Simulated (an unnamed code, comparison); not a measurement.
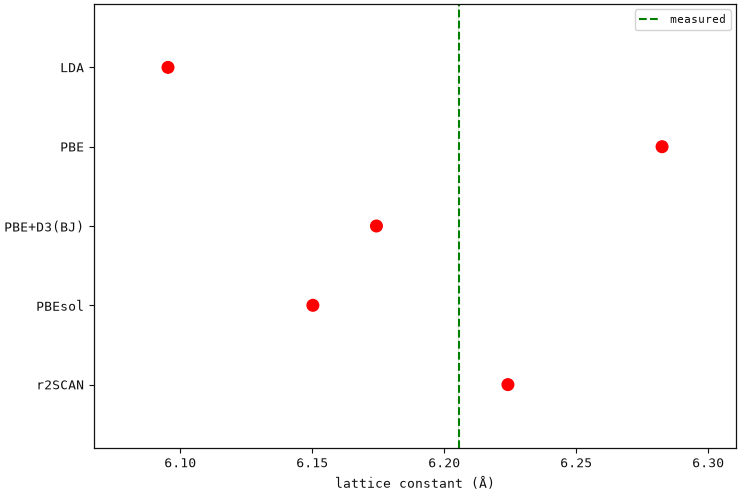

Calculation (unnamed code): density functional and related methods for the ideal system with static nuclei, beside a published experiment.

| setting | value |
| --- | --- |
| measurement temperature | 300 K |

**Figure.** Lattice constant a (Pbca, standard setting) by several levels of theory beside the measured value for ZnSb (orthorhombic ZnSb), space group Pbca (No. 61).

The measurement: powder XRD, Rietveld; polycrystalline powder.

Settings: LDA: 420 eV, k mesh 6×6×6, own relaxed cell; PBE: 420 eV, k mesh 6×6×6, own relaxed cell; PBE+D3(BJ): 420 eV, k mesh 6×6×6, own relaxed cell; PBEsol: 420 eV, k mesh 6×6×6, own relaxed cell; r2SCAN: 500 eV, k mesh 6×6×6, own relaxed cell.

The measured value is 6.2055 ± 0.0002 Å. Nearest: r2SCAN. From nearest to farthest: r2SCAN 6.224 (+0.3 %); PBE+D3(BJ) 6.174 (−0.5 %); PBEsol 6.150 (−0.9 %); PBE 6.283 (+1.2 %); LDA 6.095 (−1.8 %) (values in Å). The measurement lies within the span of the levels: LDA falls short and PBE overshoots, the usual pattern of over- and underbinding.

Keep in mind: about the measurement and the calculation: same axis in the same Pbca setting; measured at 300 K, computed for static nuclei.

Notes kept with the whole set of runs made for this paper; some concern runs or levels that aren't shown here:
- Cells, moduli and phonons were computed without spin-orbit coupling.

Wall times with 16 atoms in the input, where recorded: PBE single point, 4.8 s; PBEsol cell relaxation, 2.2 min; PBE+D3(BJ) cell relaxation, 2.3 min; LDA cell relaxation, 2.4 min; PBE cell relaxation, 2.9 min; r2SCAN cell relaxation, 4.3 min. They ran on 8 threads of Intel Xeon 6975P-C (Granite Rapids). The times give a sense of scale, and aren't a controlled comparison. The hosts were shared, and the unnamed code was a development build.
